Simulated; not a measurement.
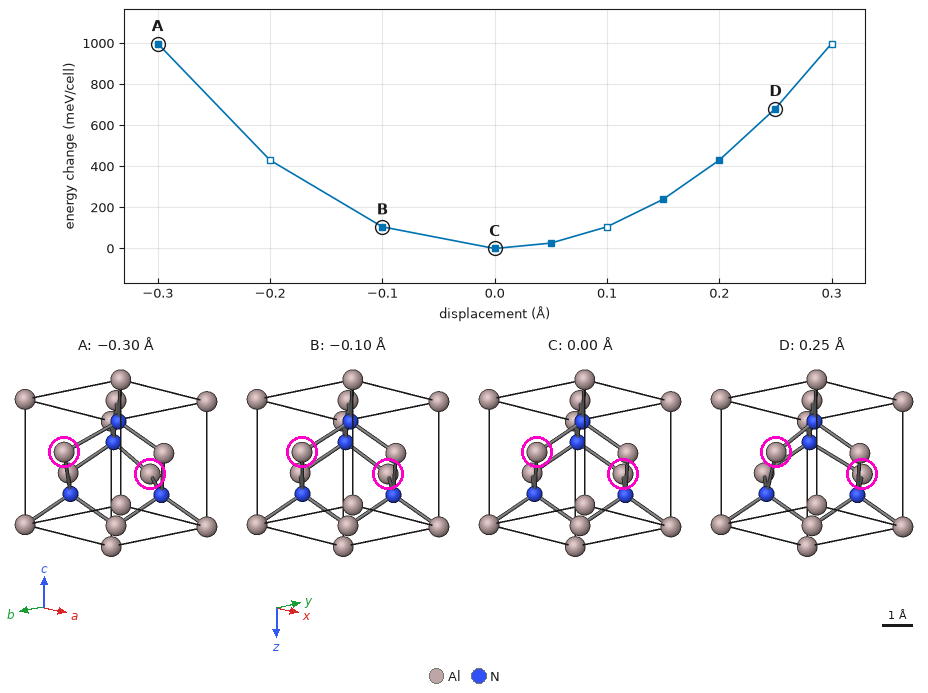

A scan of crystalline AlN (F-43m): an Al atom (one in each cell of 8 atoms) is moved along Cartesian [1 1 0], all else fixed. The lettered frames are marked on the plot. Hollow markers are points alike by symmetry, not computed again. Style: ball-and-stick. Shown: the cell of the calculation, from a free direction. The ringed atoms are those of the scanned coordinate.

These are results of an electronic-structure code, DFT PBE, scalar-relativistic, plane waves, PAW, not measurements. Settings: plane-wave cutoff 420 eV; k-point mesh 6 × 6 × 6; occupations gaussian; smearing width 0.05 eV; no spin polarisation. Energies (free energies at the smearing named) are counted from the cell as listed in its source, which wasn't relaxed.

> What does the scan show?

Of the computed points the lowest is at the displacement 0.00 Å, 0 meV/cell. The end points stand at 998 meV/cell (−0.30 Å) and 998 meV/cell (0.30 Å). A fit over the points gives a curvature at zero of about 21 eV/Å². The well is symmetric. At the highest point the shortest interatomic distance is 1.66 Å, against 1.89 Å in the reference. The distortion takes the space group from F-43m to Cm.

The computed points:

```tsv
displacement (Å)	energy change (meV/cell)
−0.30	998
−0.20	430
−0.10	106
0.00	0
0.05	26
0.10	106
0.15	239
0.20	430
0.25	682
0.30	998
```

Points that are alike by symmetry were computed once.

Timing: 7 of the runs behind this (PBE single point; inputs of 8 atoms) took 1.9 to 5.6 s of wall time each (median 5.4 s), on 2 threads of Arm Neoverse V1 or Arm Neoverse V2. Launch command: `dft run input.yaml --threads 2 --pin off --max-ram 5120MiB --backend cpu --events-out ev --progress --plain --runs-dir out`. The hosts were shared with other jobs. The program was a development build.
